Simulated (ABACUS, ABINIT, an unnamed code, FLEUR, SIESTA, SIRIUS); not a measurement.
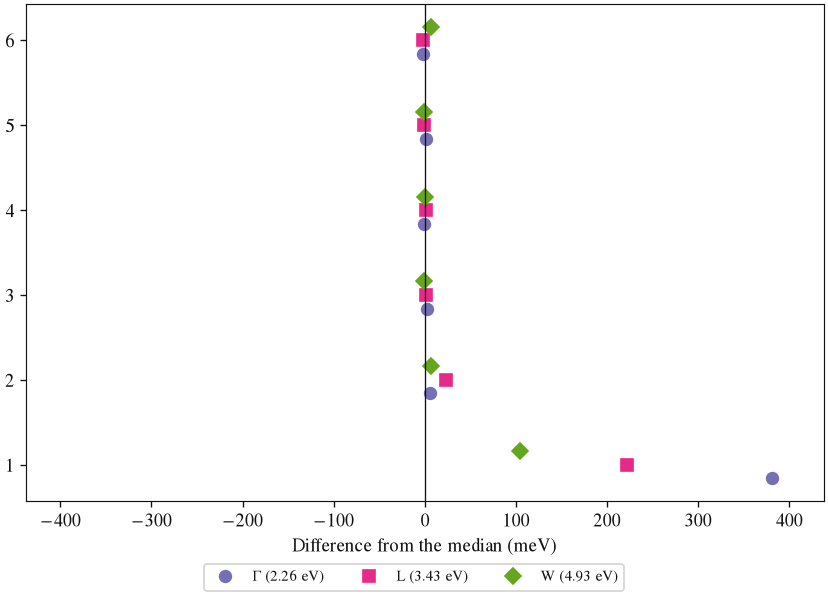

Direct gap at each named k point, for rocksalt AgI, space group Fm-3m (No. 225), 2 atoms in the primitive cell; cubic a = 6.169 Å. Six programs ran PBE (no spin polarisation, no spin-orbit coupling) on the same cell and 8×8×8 k mesh. The plot shows each result less the median of the plane-wave and all-electron runs, which the legend gives. The smallest gap over all k points computed is less than these values: 0.74 eV in the unnamed code, from the valence top at L to the conduction bottom at X.

**The programs are ABACUS LCAO, ABINIT, the unnamed code, FLEUR, SIESTA and SIRIUS. Which number lies farthest out, and which program is it likely to be?**

Number 1, off by +381 meV at Γ; it is SIESTA (local basis). The numbers: 1 SIESTA; 2 ABACUS LCAO; 3 the unnamed code; 4 SIRIUS; 5 FLEUR; 6 ABINIT.

The plane-wave and all-electron programs (unnamed code, SIRIUS, ABINIT and FLEUR) agree within 7 meV at these points; their potentials differ as well, also in the shells treated as valence. SIESTA departs by up to +381 meV (at Γ) and ABACUS LCAO departs by up to +24 meV (at L).

| program | kind | valence electrons | Γ (eV) | L (eV) | W (eV) |
| --- | --- | --- | --- | --- | --- |
| SIESTA | local basis | 26 | 2.639 | 3.656 | 5.034 |
| ABACUS LCAO | local basis | 26 | 2.264 | 3.458 | 4.936 |
| unnamed code | plane waves | 36 | 2.261 | 3.435 | 4.929 |
| SIRIUS | plane waves | 26 | 2.257 | 3.435 | 4.930 |
| FLEUR | all-electron | – | 2.259 | 3.433 | 4.929 |
| ABINIT | plane waves | 18 | 2.256 | 3.432 | 4.936 |

Settings. PseudoDojo 0.4 standard (PBE files), Fermi-Dirac smearing of 0.05 eV (SIESTA 5.4.2). PseudoDojo NC SR 0.4.1 PBE standard, TZDP LCAO (the cutoffs set its grid) basis, Fermi-Dirac smearing of 0.05 eV (ABACUS 3.10.1). Unnamed-code PAW, 420 eV cutoff, Fermi-Dirac smearing of 0.05 eV (unnamed code). PseudoDojo 0.4.1 PBE standard (scalar relativistic), 1127 eV cutoff, Fermi-Dirac smearing of 0.05 eV (SIRIUS 7.10.0). all-electron, Fermi-Dirac smearing of 0.05 eV (FLEUR). JTH PAW PBE v2.0, 463 eV cutoff, Fermi-Dirac smearing of 0.05 eV (ABINIT 10.8.3 (patched build)).

Spin-orbit coupling is left out, which matters for I. LDA, GGA and most meta-GGA functionals understate gaps. The usual form of AgI is wurtzite or zincblende. SIESTA and ABACUS LCAO: the basis of atomic orbitals isn't converged, which shifts gaps and empty levels. ABACUS LCAO: the atomic orbitals were generated for these runs and aren't a published set.

Wall-clock times with 2 atoms in the input: PBE single point in the unnamed code, 2.4 s on one thread. The unnamed code was a development build.
